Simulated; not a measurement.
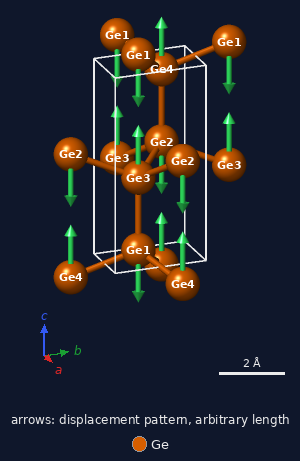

One vibrational mode of crystalline Ge relaxed at 35 GPa at the zone centre. The green arrows are the displacements of the atoms (eigenvector over the root of the mass), of arbitrary overall length and sign. The picture is a ball-and-stick view of the cell of the calculation, seen slightly off an axis.

Method: DFT PBE, scalar-relativistic, plane waves, PAW. Settings: plane-wave cutoff 420 eV; k-point mesh 12 × 12 × 8; occupations fermi dirac; smearing width 0.15 eV; target pressure 35 GPa; no spin polarisation.

The frequencies depend somewhat on the k-mesh and the smearing.

Question: What mode is this, and where does it lie in the spectrum?

Answer: This is the A₁g mode at 379 cm⁻¹, the highest optical level (1 lower level is imaginary, so the structure is unstable), Raman-active by symmetry. All motion is along c; atoms of one kind move against one another, with no net shift of their sublattice.

The PBE phonon run behind this took 2.5 min on one thread of AMD EPYC 9R45 (Zen 5), with a peak memory of 2.2 GiB. Command: `dft run input.yaml --threads 1 --pin off --max-ram 3072MiB --backend cpu --events-out ev --progress --plain --runs-dir out`. The host was shared, so the time is rough. The program was a development build.
